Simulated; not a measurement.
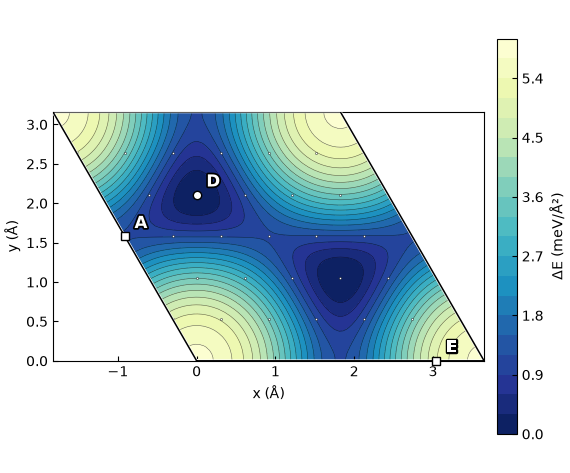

A bilayer of two ZrS₂ sheets (1T type), the upper one turned by 180 degrees about the normal (6 atoms in the cell). The upper layer of a bilayer is slid over the lower one; relaxed at each slide: the heights of all atoms; the origin of the map has S4 above S3. Places are given modulo a cell vector. The map is drawn in real space over the plane of the slide. Grid: 6 × 6 points; 7 points were computed and 29 follow by symmetry. Energies: meV/Å², counted from the lowest grid point. All numbers below come from an electronic-structure code, DFT PBE+D3(BJ), scalar-relativistic, plane waves, PAW. Settings: cutoff 420 eV, k-mesh 9×9×1, gaussian smearing 0.05 eV, no spin polarisation.

Drawn: filled contours, dots at the grid points, the outline of one cell of the plane, lettered points. Between grid points the surface is interpolated.

What kind of point is each of A, D: minimum, saddle, maximum or slope?

A: saddle point; D: minimum. (In these two coordinates alone; a stationary point may lie a little off the grid point.)

Rank the lettered points by energy, lowest first.

D (0.00 meV/Å²), A (1.17 meV/Å²), E (5.07 meV/Å²).

PAW datasets: the set soft_1.

Cost: a run of the calculation behind this (6 atoms in its input) took 13 min (wall time) on one thread of Arm Neoverse V1. The command was `dft run input.yaml --threads 1 --pin off --max-ram 3072MiB --backend cpu --events-out ev --progress --plain --runs-dir out`. The host was shared, and the program was a development build.
